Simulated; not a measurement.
System: a slab cut from AlAs (slab content Al₄As₅), space group F-43m (No. 216).

Starting cell:
```
CELL_PARAMETERS angstrom
0.00000 2.83730 2.83730
2.83730 0.00000 2.83730
2.83730 2.83730 0.00000
ATOMIC_POSITIONS crystal
Al 0.00000 0.00000 0.00000
As 0.75000 0.75000 0.75000
```

One of the inputs:
```
crystal:
  lattice:
    - [4.0125456552, 0.0, 0.0]
    - [0.0, 4.0125456552, 0.0]
    - [0.0, 0.0, 26.3491929703]
  atoms:
    - { symbol: As, position: [0.0, 0.5, 0.2846386987] }
    - { symbol: Al, position: [0.5, 0.5, 0.3384790241] }
    - { symbol: As, position: [0.5, 0.0, 0.3923193494] }
    - { symbol: Al, position: [0.0, 0.0, 0.4461596747] }
    - { symbol: As, position: [0.0, 0.5, 0.5] }
    - { symbol: Al, position: [0.5, 0.5, 0.5538403253] }
    - { symbol: As, position: [0.5, 0.0, 0.6076806506] }
    - { symbol: Al, position: [0.0, 0.0, 0.6615209759] }
    - { symbol: As, position: [0.0, 0.5, 0.7153613013] }
basis:
  ecutwfc: 420
kpoints:
  mp_grid: { grid: [7, 7, 1] }
hamiltonian:
  xc: pbesol
scf:
  occupations: { method: gaussian, width: 0.05 }
output:
  forces: true
  eigenvalues: true
  write_density: true
  write_potential: true
  elf: true
  volumetric_format: npy
relax:
  adjacent_minimum: "off"
  f_tol: 0.02
  max_steps: 60
efield:
  axis: 3
  dipole_correction: true
  ramp_width: 0.04
```

Run as:
```bash
dft run input.yaml --threads 1 --pin off --max-ram 2560MiB --backend cpu --events-out ev --progress --plain --runs-dir out
```

How it was computed, with an electronic-structure code: spacing and rumpling of the atomic planes of a slab cut from the relaxed bulk cell along the Miller plane (conventional indices), bottom to top, after all atoms relax, plane waves with PAW datasets, Γ-centred k mesh. Level: PBEsol, no spin polarisation.

| setting | value |
| --- | --- |
| space group in which the indices count | 216 |
| Miller index h | 1 |
| Miller index k | 0 |
| Miller index l | 0 |
| top plane | As |
| bottom plane | As |
| planes | 9 |
| surface cell | (1, 1) |
| slab thickness as cut | 11.35 Å |
| vacuum | 15 Å |
| surface area | 16.1 Å² |
| surface a | 4.013 Å |
| surface b | 4.013 Å |
| surface angle | 90 ° |
| slab atoms | 9 |
| wave cutoff | 420 eV |
| k mesh | 7×7×1 |
| occupations | Gaussian |
| smearing width | 0.05 eV |
| boundary | dipole corrected |

Describe the result: the spacing change of each pair of planes. The cases: 1–2; 2–3; 3–4; 4–5; 5–6; 6–7; 7–8; 8–9.

The least value, −0.028 Å, is that of 1–2 and 8–9, and the largest, 0.027 Å, that of 2–3 and 7–8. In rising order: 1–2 (−0.028), 8–9 (−0.028), 3–4 (−0.020), 6–7 (−0.020), 4–5 (0.008), 5–6 (0.008), 2–3 (0.027), 7–8 (0.027), in Å. The spacing to next, in Å, is 1.391 for 1–2, 1.446 for 2–3, 1.399 for 3–4, 1.427 for 4–5, 1.427 for 5–6, 1.399 for 6–7, 1.446 for 7–8 and 1.391 for 8–9. The content of the two planes is As and Al for 1–2, Al and As for 2–3, As and Al for 3–4, Al and As for 4–5, As and Al for 5–6, Al and As for 6–7, As and Al for 7–8 and Al and As for 8–9.

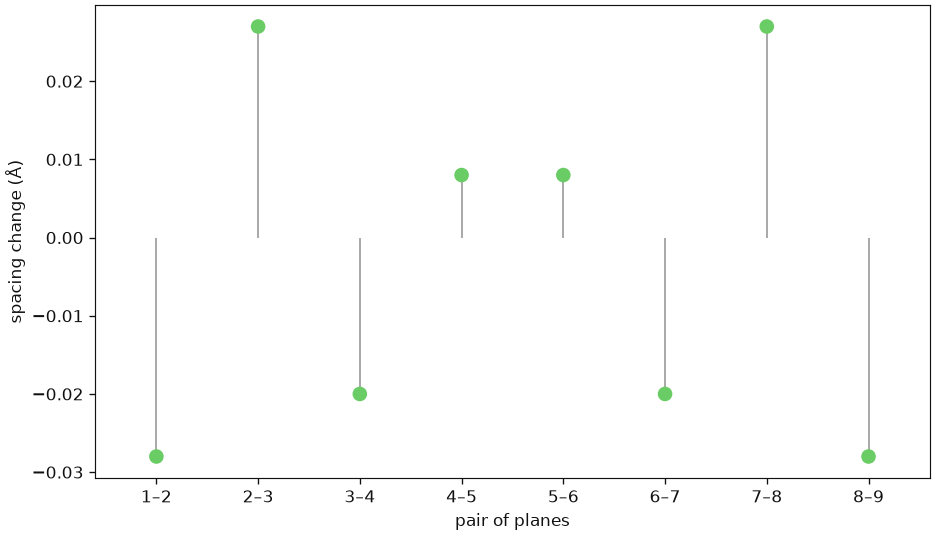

Note: polar or open-shell cut of an insulator, not reconstructed; xc potential rough in thin density.

Wall times: PBEsol cell relaxation (2 atoms), 11 s on one thread of Intel Xeon Platinum 8375C (Ice Lake); PBEsol single point (2 runs, 2 to 9 atoms), 6.4 to 66 s each on one thread of Arm Neoverse V1; PBEsol relaxation (9 atoms), 2.6 min on one thread of Arm Neoverse V1. The times give a sense of scale, and aren't a controlled comparison. The hosts were shared, and the program was a development build.
